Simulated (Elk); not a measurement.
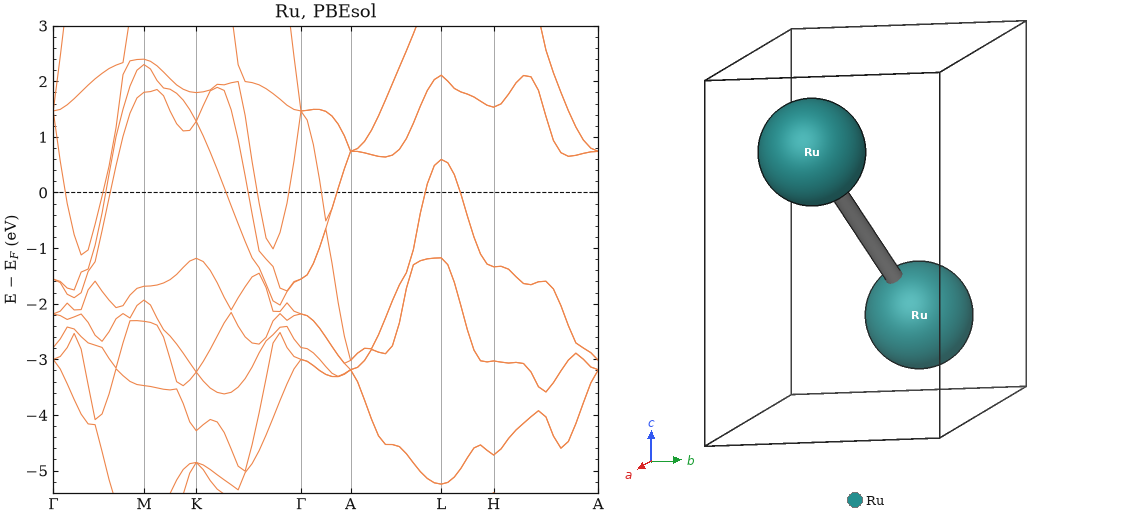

Band structure, beside the structure. Energies are counted from the Fermi level. The path runs straight from each named point to the next.

System: hcp Ru, space group P6_3/mmc (No. 194), 2 atoms in the cell, volume scaled by a factor 0.9.

```
Ru
1.0
     2.61242    0.00000    0.00000
    -1.30621    2.26242    0.00000
     0.00000    0.00000    4.13413
Ru
2
Cartesian
  1.3062 0.7541 3.1006
  0.0000 1.5083 1.0335
```

Elk 11.2.3 (patched build); PBEsol, all-electron APW+lo, no spin polarisation, no spin-orbit coupling, 11×11×6 k mesh, Fermi-Dirac smearing of 0.05 eV.

**Is there a gap at the Fermi level?**

A metal: 4 bands cross the Fermi level along this path.

**On which lines of the path do bands cross the Fermi level?**

Bands cross the Fermi level on Γ–M, K–Γ, Γ–A, A–L and L–H, and not on M–K and H–A.

The k mesh is thin for a metal, so its Fermi level is uncertain.

The PBEsol band structure behind this (2 atoms in its input) took 22 s of wall time on 2 threads of Intel Xeon 6975P-C (Granite Rapids). The command was `OMP_NUM_THREADS=2 elk`. The host was shared with other jobs, which can slow a run.
